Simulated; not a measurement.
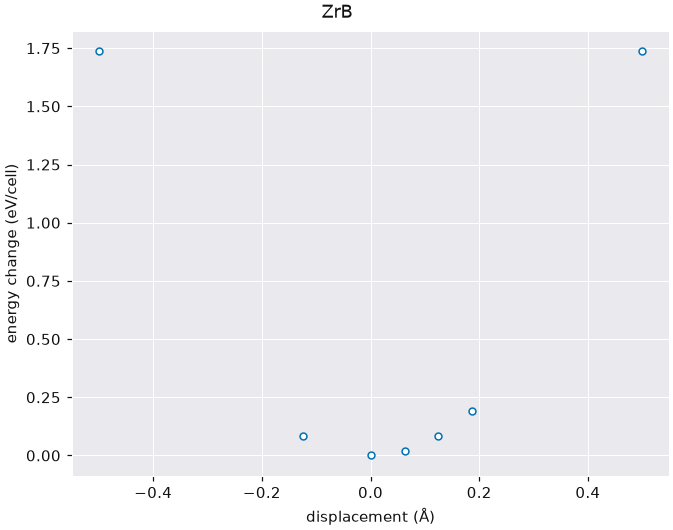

The figure shows the energy change against displacement for ZrB, space group Fm-3m (No. 225).

Structure:
```
CELL_PARAMETERS angstrom
0.00000 2.32500 2.32500
2.32500 0.00000 2.32500
2.32500 2.32500 0.00000
ATOMIC_POSITIONS crystal
Zr 0.00000 0.00000 0.00000
B 0.50000 0.50000 0.50000
```

Computed with an electronic-structure code: all atoms of one element of a crystal moved along a line, all else fixed, by plane-wave density functional theory with PAW datasets, free energies less that of the undisturbed cell; scalar-relativistic. Level: PBE, no spin polarisation.

```json
{"setting": "wave cutoff", "value": "420 eV"}
{"setting": "k mesh", "value": "18×18×18"}
{"setting": "occupations", "value": "Gaussian"}
{"setting": "smearing width", "value": "0.15 eV"}
{"setting": "k shift", "value": "(0, 0, 0) (mesh steps)"}
{"setting": "start", "value": "as given"}
{"setting": "moved element", "value": "Zr"}
{"setting": "direction", "value": "(0, 1, 0) (Cartesian unit vector)"}
```

The points at displacement −0.375, −0.125, 0.25 and 0.5 follow from computed ones by symmetry.

The points at displacement −0.3750 Å, −0.2500 Å, 0.2500 Å, 0.3125 Å, 0.3750 Å and 0.4375 Å are left out of the plot. What values does the calculation give there?

| displacement (Å) | energy change (eV/cell) |
| --- | --- |
| −0.3750 | 0.88 |
| −0.2500 | 0.36 |
| 0.2500 | 0.36 |
| 0.3125 | 0.58 |
| 0.3750 | 0.88 |
| 0.4375 | 1.26 |

Note: reference crystal is not relaxed.

Run times: 9 of the runs behind this (PBE single point; inputs of 2 atoms) took 4.6 to 13 s of wall time each (median 13 s), on one thread of Arm Neoverse V1. Launch command: `dft run input.yaml --threads 1 --pin off --max-ram 2560MiB --backend cpu --events-out ev --progress --plain --runs-dir out`. The hosts were shared with other jobs. The program was a development build.
